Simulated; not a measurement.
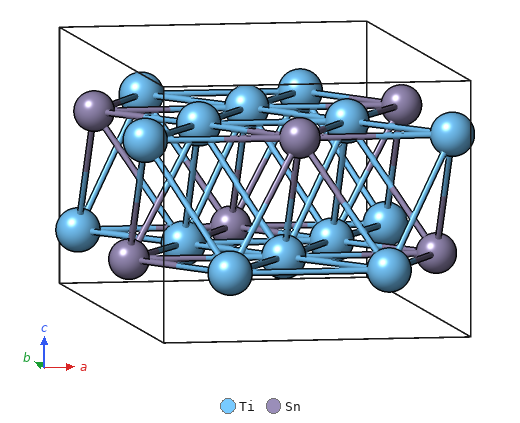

The crystal in a ball-and-stick representation, seen slightly off an axis. The conventional unit cell is outlined; an atom on or near a face, edge or corner is repeated at each equivalent position. Cell: a = 5.69 Å, b = 10.39 Å, c = 4.69 Å, α = 90.00°, β = 90.00°, γ = 90.00°.

It goes back to a structure listed in the Materials Project. Earlier steps of the study, as a rule a relaxation of our own, may have changed the cell and positions, so they can lie some per cent off the listed ones. It was run through an electronic-structure code as a DFT input.

> In words:

The structure is one of Ti3Sn. The lattice is base-centred orthorhombic and the space group Cmcm (No. 63). One cell contains 12 Ti, 4 Sn, 16 atoms in all. The neighbours of Ti are eight Ti and four Sn in a distorted anticuboctahedral arrangement (about 2.7 to 3.0 Å to Ti, 2.8 to 3.0 Å to Sn). Each Sn has twelve Ti in a distorted anticuboctahedral arrangement at about 2.8 to 3.0 Å. The bonds build a three-dimensional framework.

Results below were computed with an electronic-structure code, DFT PBEsol, scalar-relativistic, plane waves, PAW; the settings were wavefunction cutoff 420 eV, k-points about 0.17 Å⁻¹ apart, Gaussian smearing of 0.1 eV, no spin polarisation.

> Is the electronic structure metallic or gapped?

No gap: in this calculation bands cross the Fermi level.

> How charged are the atoms, by the Bader scheme?

Ti +0.48 to +0.54 e; Sn -1.49 e.

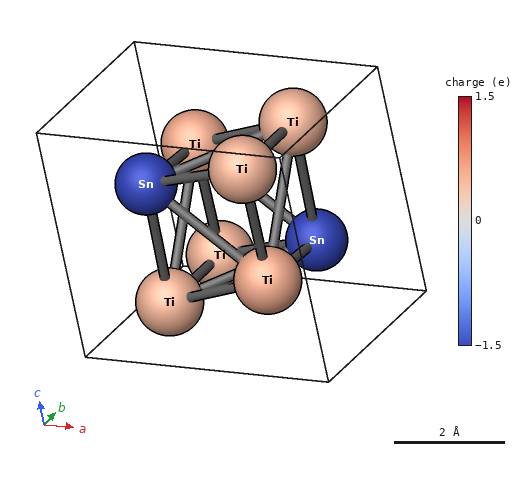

The atoms coloured by those charges. The run's cell of 8 atoms is drawn in a reduced setting, so axes and origin can differ from the first picture.

> Is this an equilibrium geometry for the method given?

Yes. All forces vanish to within 0.01 eV/Å. The pressure is 0.0 GPa, close to zero.

Cost: a run of the PBEsol single point behind this (8 atoms in its input) took 2.7 min of wall time on 2 threads of Intel Xeon Platinum 8259CL (Skylake/Cascade Lake), with a peak memory of 1.8 GiB. The command was `dft run input.yaml --threads 2 --pin off --max-ram 5120MiB --backend cpu --events-out ev --progress --plain --runs-dir out`. The host was shared, and the program was a development build.
